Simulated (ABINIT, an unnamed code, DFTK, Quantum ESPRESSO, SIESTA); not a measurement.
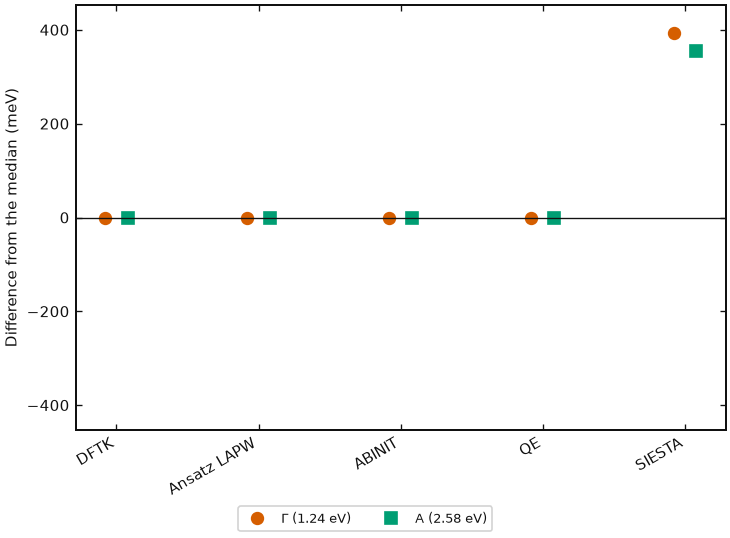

Lowest conduction level at each named k point, counted from the valence-band top at Γ, for wurtzite AgI, space group P6_3mc, 4 atoms in the cell; a = 4.590 Å, c = 7.520 Å (hexagonal axes). Five programs ran PBEsol (no spin polarisation, no spin-orbit coupling) on the same cell and 7×7×4 k mesh. The plot shows each result less the median of the plane-wave and all-electron runs, which the legend gives.

**How well do the programs agree?**

The plane-wave and all-electron programs (DFTK, unnamed-code LAPW, ABINIT and Quantum ESPRESSO) agree within 3 meV at these points. SIESTA departs by up to +394 meV (at Γ).

| program | kind | valence electrons | Γ (eV) | A (eV) |
| --- | --- | --- | --- | --- |
| DFTK | plane waves | 52 | 1.237 | 2.580 |
| unnamed-code LAPW | all-electron | – | 1.237 | 2.580 |
| ABINIT | plane waves | 52 | 1.237 | 2.580 |
| Quantum ESPRESSO | plane waves | 52 | 1.235 | 2.578 |
| SIESTA | local basis | 52 | 1.631 | 2.936 |

Settings. dojo.nc.sr.pbesol.v0_4_1.standard.upf (PBEsol), 1116 eV cutoff, Fermi-Dirac smearing of 0.05 eV (DFTK 0.8.2). all-electron LAPW, Fermi-Dirac smearing of 0.05 eV (unnamed code). PseudoDojo NC SR PBEsol v0.4.1 standard, 1116 eV cutoff, Fermi-Dirac smearing of 0.05 eV (ABINIT 10.8.3 (patched build)). GBRV 1.5 PBEsol, 762 eV cutoff, Fermi-Dirac smearing of 0.05 eV (Quantum ESPRESSO 7.5). PseudoDojo 0.4 standard (PBEsol files), Fermi-Dirac smearing of 0.05 eV (SIESTA 5.4.2).

Spin-orbit coupling is left out, which matters for I. LDA, GGA and most meta-GGA functionals understate gaps. SIESTA: the basis of atomic orbitals isn't converged, which shifts gaps and empty levels.

Wall-clock times with 4 atoms in the input: PBEsol single point in the unnamed code, 39 s on 2 threads. The hosts were shared, and the unnamed code was a development build.
